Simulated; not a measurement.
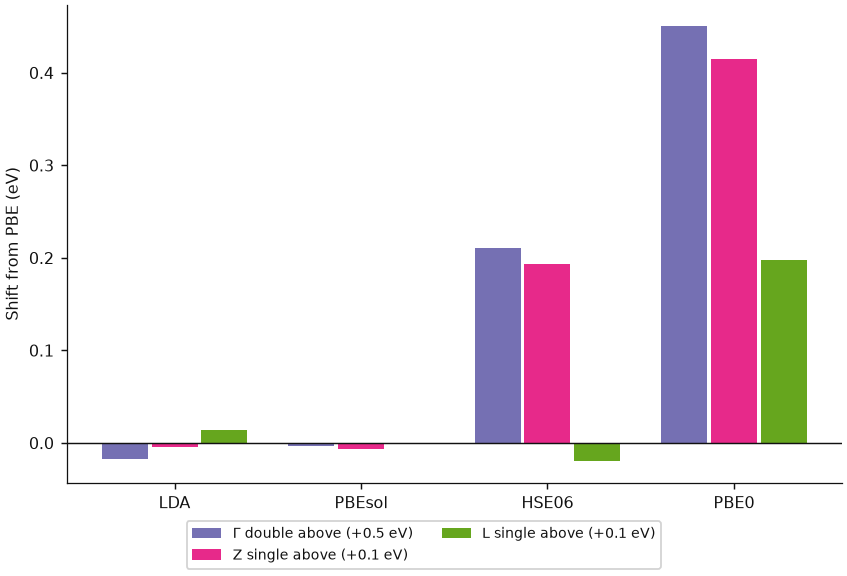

Levels near the Fermi level of Ti₂C, space group R-3m (No. 166), 3 atoms in the primitive cell (a = 3.081 Å, c = 14.441 Å (hexagonal axes)), a metal, by five methods on one cell, as shifts from PBE. Each level is counted from the Fermi level of its run and named by k point, degeneracy (spin aside) and side; the legend gives its PBE energy. In reduced coordinates of the cell that was run, Z is (0.5, 0.5, 0.5) and L is (0.5, 0, 0).

Question: Which method departs most from PBE, and how?

Answer: PBE0: it moves Γ double above by +0.45 eV, Z single above by +0.42 eV and L single above by +0.20 eV. At these levels the other methods stay within 0.21 eV of PBE.

```
method  Γ double above (eV)  Z single above (eV)  L single above (eV)
   LDA                 0.46                 0.14                 0.13
   PBE                 0.48                 0.14                 0.12
PBEsol                 0.48                 0.13                 0.12
 HSE06                 0.69                 0.33                 0.10
  PBE0                 0.93                 0.56                 0.32
```

Settings. LDA: built-in PAW, 10×10×10 k mesh, 420 eV cutoff, Fermi-Dirac smearing of 0.05 eV. PBE: built-in PAW, 10×10×10 k mesh, 420 eV cutoff, Fermi-Dirac smearing of 0.05 eV. PBEsol: built-in PAW, 10×10×10 k mesh, 420 eV cutoff, Fermi-Dirac smearing of 0.05 eV. HSE06: built-in PAW, 8×8×8 k mesh, 420 eV cutoff, Fermi-Dirac smearing of 0.05 eV. PBE0: built-in PAW, 8×8×8 k mesh, 420 eV cutoff, Fermi-Dirac smearing of 0.05 eV. No run carries moments or holds spin-orbit coupling.

The cell comes from a database of computed structures, and whether it is the stable form of this composition wasn't checked. LDA, PBEsol, HSE06 and PBE0: the PAW data sets were made with another functional. HSE06: the k mesh is thin for a metal, so its Fermi level is uncertain. PBE0: unscreened exact exchange wrongly thins out the states at the Fermi level of a metal. The meshes or smearings differ, which moves the Fermi levels.

Wall time of the runs with 3 atoms in the input: PBE single point, 1.9 s on 2 threads; LDA band structure, 4.2 s on 2 threads; PBEsol band structure, 9.3 s on 2 threads; HSE06 band structure, 2.7 min on one NVIDIA H100 GPU, with 2 threads; PBE0 single point, 2.7 min on one NVIDIA H100 GPU, with 2 threads. They ran on 2 threads of various AMD EPYC, Arm Neoverse and Intel Xeon processors, plus one NVIDIA H100 GPU for 2 of the runs. The times give a sense of scale, and aren't a controlled comparison. The hosts were shared, so the times are rough. The program was a development build.
